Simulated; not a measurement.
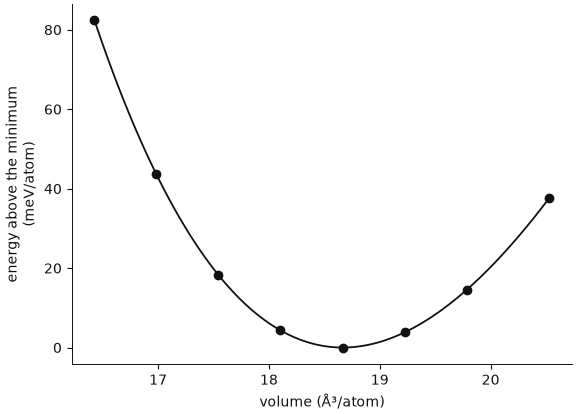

Caption: Energy above the minimum against volume for Ge, space group I4_1/amd (No. 141).

A third-order Birch–Murnaghan fit gives V0 = 18.67 Å³/atom, B0 = 77.4 GPa and B′ = 4.6. The energy above the minimum is 82.4 meV/atom at volume 16.425 Å³/atom and 37.7 meV/atom at 20.531 Å³/atom; the lowest computed point is at volume 18.664 Å³/atom (−0.1 meV/atom), in a single well. The solid is metallic at every point.

Method: third-order Birch-Murnaghan fit to density functional energies at scaled volumes of the given relaxed cell, shape and atoms relaxed at each volume (as far as symmetry leaves them free); energies count from the fitted minimum; plane waves with PAW datasets, Γ-centred k mesh. Level: r2SCAN, no spin polarisation.

```json
{"setting": "wave cutoff", "value": "500 eV"}
{"setting": "k mesh", "value": "16×16×16"}
{"setting": "occupations", "value": "Gaussian"}
{"setting": "smearing width", "value": "0.1 eV"}
```

Cell as given: a = 3.903 Å, b = 3.903 Å, c = 3.903 Å, α = 97.49°, β = 97.49°, γ = 137.67°; 2 atoms.

Input of one of the runs behind the figure:
```
crystal:
  lattice:
    - [-2.574489719, 2.574489719, 1.3974126432]
    - [2.574489719, -2.574489719, 1.3974126432]
    - [2.574489719, 2.574489719, -1.3974126432]
  atoms:
    - { symbol: Ge, position: [0.25, 0.75, 0.5] }
    - { symbol: Ge, position: [0.5, 0.5, 0.0] }
basis:
  ecutwfc: 500
kpoints:
  mp_grid: { grid: [16, 16, 16] }
hamiltonian:
  xc: r2scan
scf:
  occupations: { method: gaussian, width: 0.1 }
output:
  forces: true
  stress: true
  eigenvalues: true
relax:
  adjacent_minimum: "off"
  f_tol: 0.005
  max_steps: 80
  cell: { stress_tol: 0.05 }
```

Command:
```bash
dft run input.yaml --threads 1 --pin off --max-ram 2560MiB --backend cpu --events-out ev --progress --plain --runs-dir out
```

Wall times with 2 atoms in the input, where recorded: r2SCAN fixed-volume relaxation (7 runs), 31 to 74 s each; r2SCAN cell relaxation, 2.1 min. They ran on one thread of Intel Xeon 6975P-C (Granite Rapids) or Intel Xeon at 2.7 GHz. This isn't a like-for-like benchmark. The hosts were shared, and the program was a development build.
